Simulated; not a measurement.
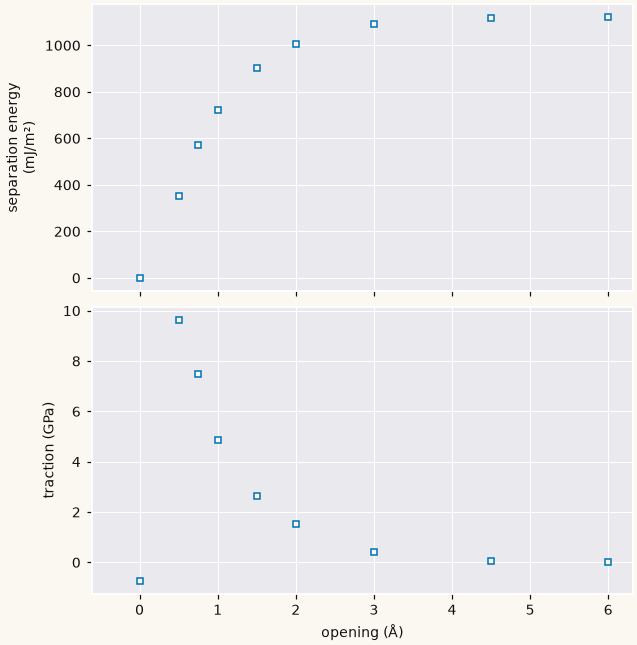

The picture above shows the separation energy and traction against opening for P, space group P4/mmm (No. 123).

Structure:
```yaml
crystal:
  lattice:
    - [-2.44927, 0.00000, -0.00535]
    - [0.00000, -2.44951, 0.00000]
    - [-0.01962, 0.00000, 9.64780]
  atoms:
    - { symbol: P, position: [0.00000, 0.00000, 0.62519] }
    - { symbol: P, position: [0.00000, 0.00000, 0.12519] }
    - { symbol: P, position: [0.00000, 0.00000, 0.87481] }
    - { symbol: P, position: [0.00000, 0.00000, 0.37481] }
```

Method: rigid opening of a crystal across a plane by lengthening cell vector c along the normal, one cut a cell, unrelaxed, by plane-wave density functional theory with PAW datasets, free energies less that of the undisturbed cell; scalar-relativistic. Level: r2SCAN, no spin polarisation.

wave cutoff 500 eV; k mesh 24×24×6; occupations Gaussian; smearing width 0.15 eV; k shift (0, 0, 0) (mesh steps); start relaxed; height of the cut 0 (fraction of cell vector c).

The points at opening −0.30 Å, −0.15 Å and 0.25 Å are left out of the plot. What values does the calculation give there?

```tsv
opening (Å)	separation energy (mJ/m²)	traction (GPa)
-0.30	731.0	-64.26
-0.15	134.8	-20.38
0.25	121.5	8.12
```

Run times: 12 of the runs behind this (r2SCAN single point; inputs of 4 atoms) took 15 to 38 s of wall time each (median 20 s), on 2 threads of AMD EPYC 9R45 (Zen 5). Launch command: `dft run input.yaml --threads 2 --pin off --max-ram 5120MiB --backend cpu --events-out ev --progress --plain --runs-dir out`. The hosts were shared with other jobs. The program was a development build.
